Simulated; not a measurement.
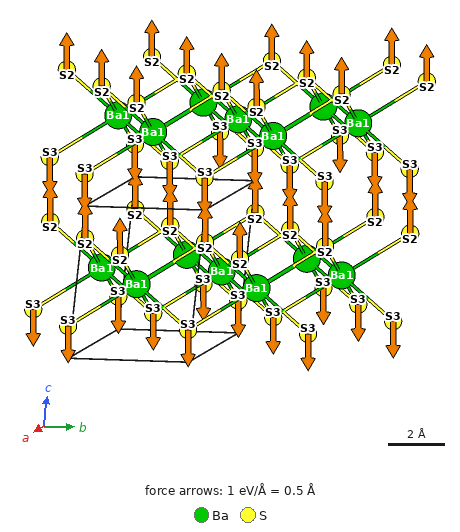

A changed version of a symmetric starting cell of BaS$_{2}$ (made from another compound by putting Ba in place of Mg), with the computed forces as orange arrows. Besides, all lengths are scaled by +0.9 % (volume +2.8 %). Style: ball-and-stick. Shown: the conventional cell (2 times the calculation's cell), repeated 1 × 2 × 2 with one cell outlined, slightly off an axis. Lengths and directions refer to the drawn axes.

These are results of DFT PBEsol, scalar-relativistic, plane waves, PAW, not measurements. (plane-wave cutoff 420 eV; k-point mesh 12 × 12 × 8; occupations gaussian; smearing width 0.1 eV; no spin polarisation)

### Describe the distortion and the response.

The atoms keep their fractional coordinates. No relaxation follows. The starting cell wasn't computed here and needn't be at equilibrium, so the pressure needn't be due to the change alone. The pressure is 3.8 GPa (not all of it need come from the change, since the unchanged cell can be under pressure at this level too). The principal stresses (compression positive) are 9.1 GPa along a, 9.0 GPa along b, −6.6 GPa along [1 0 3]. The largest forces, 2.7 eV/Å, act on S2 and S3; on S2 it points along [1 0 3]. Some distances before and after: Ba–S 2.922 → 2.948 Å, S–S 2.343 → 2.365 Å. The space group stays C2/m (No. 12).

Cost: the PBEsol single point behind this (3 atoms in its input) took 32 s of wall time on one thread (processor not recorded). The program was a development build.
